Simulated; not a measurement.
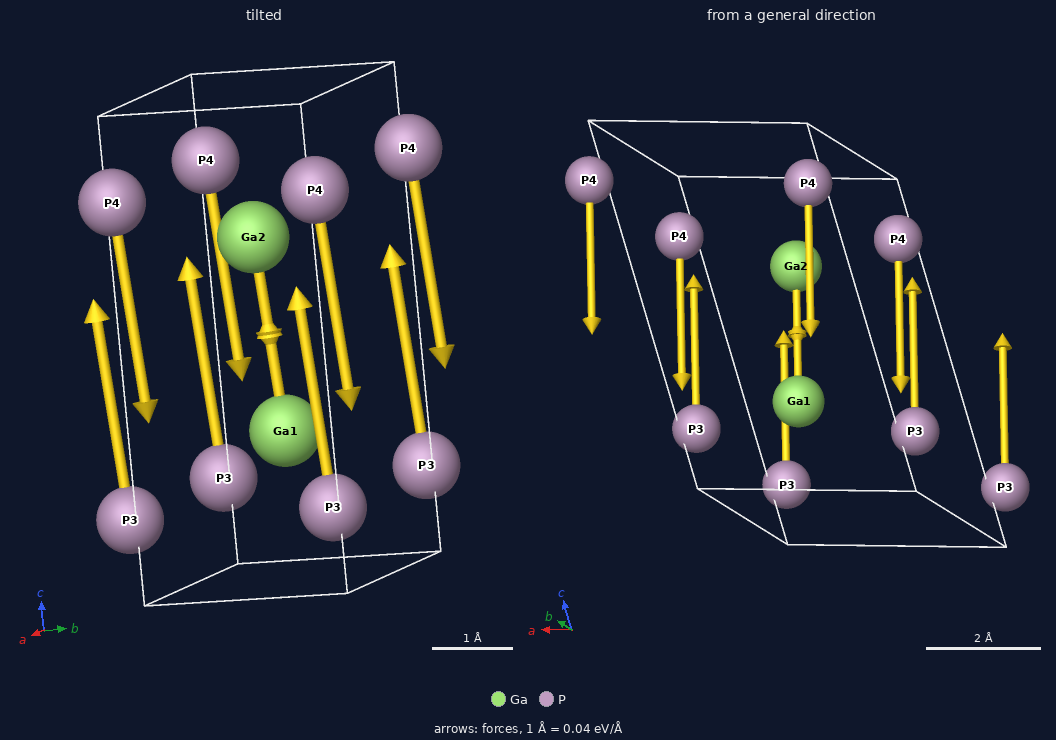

View slightly off an axis and from a general direction, drawn as a spheres-only model. The cell (the run's own, in a reduced setting) is drawn as a box. The arrows are the computed forces on the atoms.

System: GaP. Setup: unnamed code, DFT PBEsol, scalar-relativistic, plane waves, PAW; an energy cutoff of 420 eV, k-points about 0.16 Å⁻¹ apart, cold smearing of 0.1 eV, no spin polarisation.

### Are the forces small enough to call this converged?

No. The atoms still feel forces of up to about 0.098 eV/Å, above a usual threshold of 0.01 to 0.03 eV/Å.

### Which atom feels the largest force?

P3 and P4, about 0.098 eV/Å.

### What is the mean force per element?

Mean magnitudes: about Ga 0.043 eV/Å, P 0.098 eV/Å.

Origin of the cell: a structure listed in the Materials Project. Earlier steps of the study may have refined or changed the cell and positions. An electronic-structure calculation with the program was run on it.

Time and hardware: the PBEsol single point behind this (4 atoms in its input) needed 35 s of wall time on one thread of Arm Neoverse N1, with a peak memory of 0.53 GiB. The host was shared, and the program was a development build.
